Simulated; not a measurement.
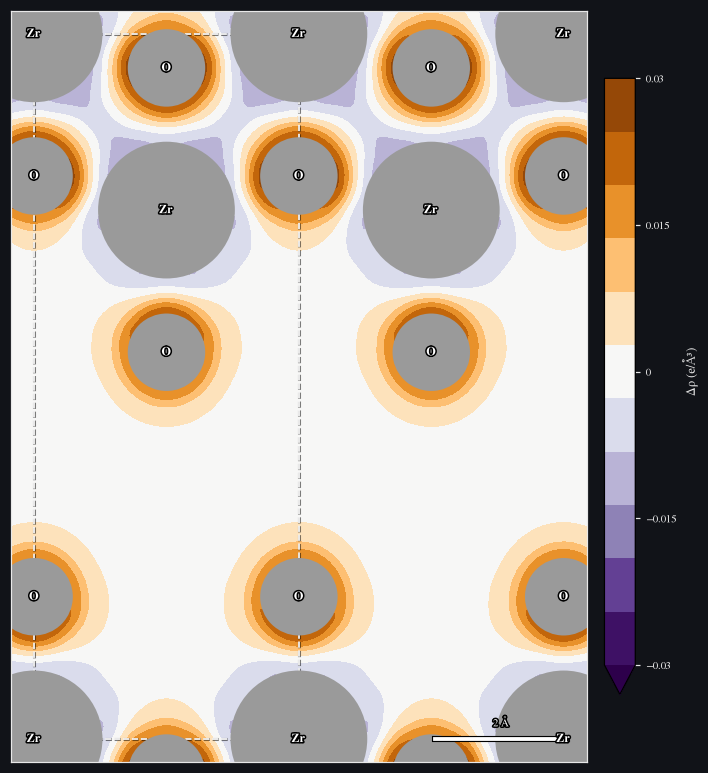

ZrO₂: difference of two self-consistent densities at the same geometry, ρ(r2SCAN) − ρ(PBE), on the (010) plane of the conventional cell. Grey discs cover the cores, where the PAW densities can't be compared. Cores are masked to 1.0 Å (Zr) and 0.6 Å (O).

Space group I4_1/amd. This isn't the usual form at ambient conditions. The cell comes from a database of computed structures, not from a measurement.

Both runs: unnamed code, scalar-relativistic, plane waves and PAW, same cutoff, k-points and PAW files (made with PBE).

What differs between the two levels of theory?

Answer. Against PBE, and outside the masked cores, the largest gain lies at the edge of the masked core of O, and the largest loss lies at the edge of the masked core of Zr.
- Bader charges are Zr +2.60 and O −1.30 e with PBE and Zr +2.69 and O −1.35 e with r2SCAN.
- At this volume the pressure is 3 GPa with PBE and 0 GPa with r2SCAN.
- The gap on the mesh is 3.94 eV with PBE and 4.49 eV with r2SCAN.

Timing: of two timed runs behind this (inputs of 6 atoms), the shorter took 32 s of wall time and the longer 35 s, on 2 threads of Arm Neoverse V1. The hosts were shared, so the times are rough. The program was a development build.
